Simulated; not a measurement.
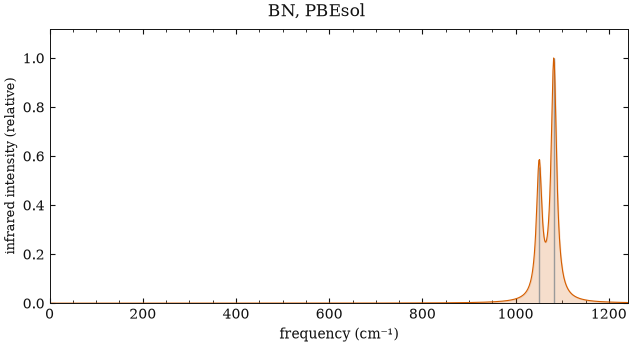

Plotted: infrared spectrum of the zone-centre phonons for BN, space group P6_3mc (No. 186). Lines are broadened by Lorentzians of 14 cm⁻¹ full width; the spectrum is scaled to its strongest line. These are zero-field (TO) frequencies; inactive modes don't show.

Structure:
```xyz
4
Lattice="2.5260 0.0000 0.0000 -1.2630 2.1876 0.0000 0.0000 0.0000 4.1791" Properties=species:S:1:pos:R:3 pbc="T T T"
B     1.2630    0.7292    4.1777
B     0.0000    1.4584    2.0882
N     1.2630    0.7292    2.6134
N     0.0000    1.4584    0.5238
```

How it was computed, with an electronic-structure code: infrared-active and silent optical phonons at the zone centre of an insulator with atoms at rest in the given cell, intensity summed over the level, zero macroscopic field, imaginary frequencies are negative; PAW. Level: PBEsol, no spin polarisation.

- wave cutoff: 420 eV
- k mesh: 12×12×6
- occupations: fixed
- pressure: 7 GPa

Question: Which are the strongest infrared lines?

Answer: The strongest infrared line is at 1082.0 cm⁻¹, followed by 1050.5 (55 % of it).

The computed values:

```json
{"frequency (cm⁻¹)": "470.1", "degeneracy": "2", "infrared ((D/Å)²/amu)": "0"}
{"frequency (cm⁻¹)": "987.3", "degeneracy": "2", "infrared ((D/Å)²/amu)": "0"}
{"frequency (cm⁻¹)": "991.2", "degeneracy": "1", "infrared ((D/Å)²/amu)": "0"}
{"frequency (cm⁻¹)": "1050.5", "degeneracy": "1", "infrared ((D/Å)²/amu)": "28.1"}
{"frequency (cm⁻¹)": "1082.0", "degeneracy": "2", "infrared ((D/Å)²/amu)": "50.6"}
{"frequency (cm⁻¹)": "1129.9", "degeneracy": "1", "infrared ((D/Å)²/amu)": "0"}
```

Timing: a run of the PBEsol phonon calculation behind this took 73 s on one thread of Arm Neoverse V2, with a peak memory of 0.59 GiB. Command: `dft run input.yaml --threads 1 --pin off --max-ram 3072MiB --backend cpu --events-out ev --progress --plain --runs-dir out`. The host was shared, so the time is rough. The program was a development build.
